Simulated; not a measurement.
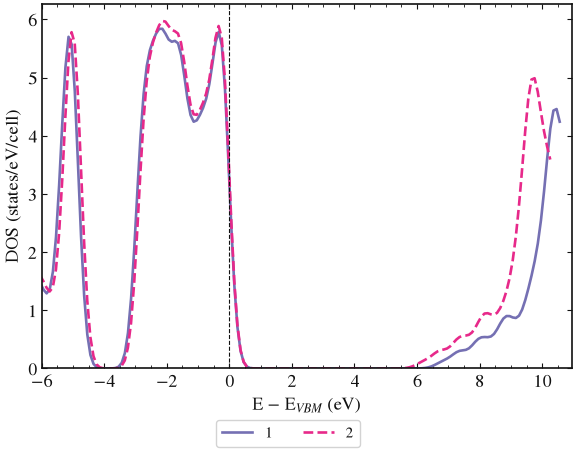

Total densities of states of SiO₂, space group I-42d, 6 atoms in the primitive cell (a = 4.955 Å, c = 7.311 Å (tetragonal axes)), by two methods on the same cell. The DOS curves are built from the levels of the k mesh with Gaussians 0.55 eV wide, which also blur the band edges; ripples of that width can come from the mesh. Each is counted from its own valence-band top.

> Which curve is which? The methods: BLYP, r2SCAN.

1 is r2SCAN; 2 is BLYP. r2SCAN gives a gap of 6.55 eV and BLYP gives a gap of 5.94 eV.

Settings. r2SCAN: built-in PAW, no spin polarisation, no spin-orbit coupling, 8×8×8 k mesh, 500 eV cutoff, Fermi-Dirac smearing of 0.05 eV. BLYP: built-in PAW, no spin polarisation, no spin-orbit coupling, 8×8×8 k mesh, 420 eV cutoff, Fermi-Dirac smearing of 0.05 eV.

Gaps are the smallest over all k points computed. The cell is at 6 GPa in BLYP and 0 GPa in r2SCAN. The PAW data sets were made with another functional. LDA, GGA and most meta-GGA functionals understate gaps. The usual form of SiO2 is α-quartz.

Wall-clock times with 6 atoms in the input: BLYP band structure, 19 s on 2 threads of Arm Neoverse V2; r2SCAN band structure, 37 s on one thread of Intel Xeon at 2.3 GHz. The times give a sense of scale, and aren't a controlled comparison. The hosts were shared with other jobs. The program was a development build.
